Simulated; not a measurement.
Consider this structure.

```
W N
1.0
     4.12200    0.00000    0.00000
     0.00000    4.12200    0.00000
     0.00000    0.00000    4.12200
W N
3 4
Direct
  0.00000 0.00000 0.50000
  0.50000 0.00000 0.00000
  0.00000 0.50000 0.00000
  0.00000 0.00000 0.00000
  0.00000 0.50000 0.50000
  0.50000 0.00000 0.50000
  0.50000 0.50000 0.00000
```

### Work out the structure from the coordinates.

The compound is W3N4. It belongs to space group Pm-3m (No. 221) and has a primitive cubic lattice. It has 7 atoms to the cell (3 W, 4 N). W bonds to eight W and six N (2.91 Å to W, 2.06 Å to N). N takes two kinds of site: 1a with six W in an octahedral arrangement at 2.06 Å; 3c with four W in a square planar arrangement at 2.06 Å. The bonds build a three-dimensional framework.

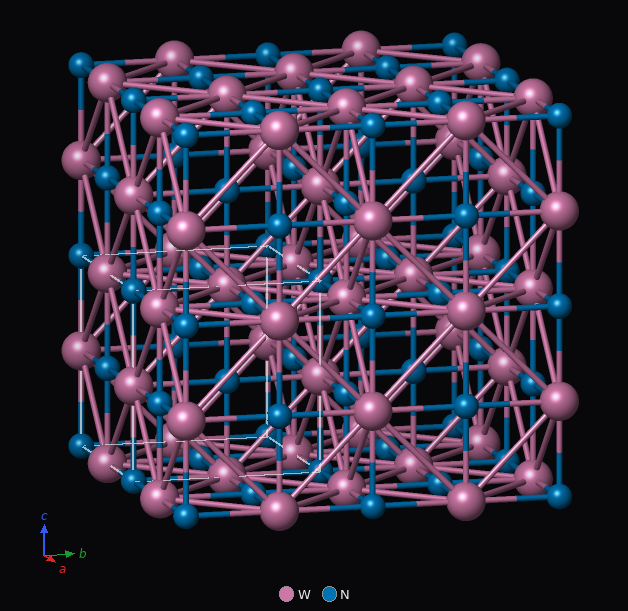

The image is a ball-and-stick drawing of a crystal, viewed slightly off an axis. The conventional unit cell (solid box) is repeated to 2×2×2 cells.

Provenance: a structure as deposited in the Crystallography Open Database. The atoms were relaxed in a fixed cell with DFT, PBE, plane-wave PAW, scalar-relativistic.

At this level of theory the cell isn't at rest (compressed, at 27 GPa), so its distances can differ from those at equilibrium, the more so the softer the solid.

The run behind this (7 atoms in its input) needed 23 s of wall time on one thread of Intel Xeon Platinum 8488C (Sapphire Rapids), with a peak memory of 0.63 GiB. The command was `dft run input.yaml --threads 1 --pin off --max-ram 3072MiB --backend cpu --events-out ev --progress --plain --runs-dir out`. The host was shared with other jobs. The program was a development build.
